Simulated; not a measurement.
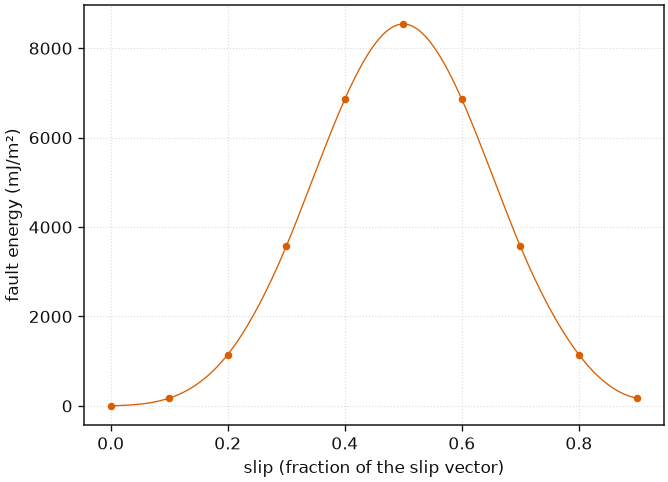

Plotted: fault energy against slip for TiSi, space group Cmmm (No. 65).

Structure:
```yaml
crystal:
  lattice:
    - [0.00000, 0.00000, -4.14290]
    - [-3.60079, 0.00000, 0.00000]
    - [0.00000, 15.15713, 0.00000]
  atoms:
    - { symbol: Ti, position: [0.94925, 0.00000, 0.18750] }
    - { symbol: Ti, position: [0.94925, 0.00000, 0.68750] }
    - { symbol: Ti, position: [0.44925, 0.50000, 0.18750] }
    - { symbol: Ti, position: [0.44925, 0.50000, 0.68750] }
    - { symbol: Ti, position: [0.44925, 0.50000, 0.93750] }
    - { symbol: Ti, position: [0.44925, 0.50000, 0.43750] }
    - { symbol: Ti, position: [0.94925, 0.00000, 0.93750] }
    - { symbol: Ti, position: [0.94925, 0.00000, 0.43750] }
    - { symbol: Si, position: [0.44925, 0.00000, 0.31250] }
    - { symbol: Si, position: [0.44925, 0.00000, 0.81250] }
    - { symbol: Si, position: [0.44925, 0.00000, 0.06250] }
    - { symbol: Si, position: [0.44925, 0.00000, 0.56250] }
    - { symbol: Si, position: [0.94925, 0.50000, 0.06250] }
    - { symbol: Si, position: [0.94925, 0.50000, 0.56250] }
    - { symbol: Si, position: [0.94925, 0.50000, 0.31250] }
    - { symbol: Si, position: [0.94925, 0.50000, 0.81250] }
```

Calculation: rigid slide of a crystal across a plane by tilting cell vector c, one fault a cell, unrelaxed, by plane-wave density functional theory with PAW datasets, free energies less that of the undisturbed cell; scalar-relativistic. Level: PBEsol, no spin polarisation.

- wave cutoff: 420 eV
- k mesh: 9×11×3
- occupations: Gaussian
- smearing width: 0.15 eV
- k shift: (0, 0, 0) (mesh steps)
- start: relaxed
- height of the cut: 0 (fraction of cell vector c)
- slip vector: (1, 0) (multiples of cell vectors a and b)

The points at slip 0.6, 0.7, 0.8 and 0.9 follow from computed ones by symmetry.

From this curve and the settings, what does the calculation give for the shear traction at the same points?

The shear traction goes from 0 GPa at slip 0.0 to −11 GPa at 0.9, not monotonically, with a high of 75 GPa at 0.3 and a low of −75 GPa at 0.7.

```csv
slip (fraction of the slip vector),shear traction (GPa)
0.0,0
0.1,11
0.2,40
0.3,75
0.4,72
0.5,0
0.6,-72
0.7,-75
0.8,-40
0.9,-11
```

Note: atoms far too close at some points of the scan.

Time and hardware: 6 of the runs behind this (PBEsol single point; inputs of 16 atoms) took 16 to 44 s of wall time each (median 32 s), on 2 threads of Intel Xeon 6975P-C (Granite Rapids). Launch command: `dft run input.yaml --threads 2 --pin off --max-ram 5120MiB --backend cpu --events-out ev --progress --plain --runs-dir out`. The hosts were shared with other jobs. The program was a development build.
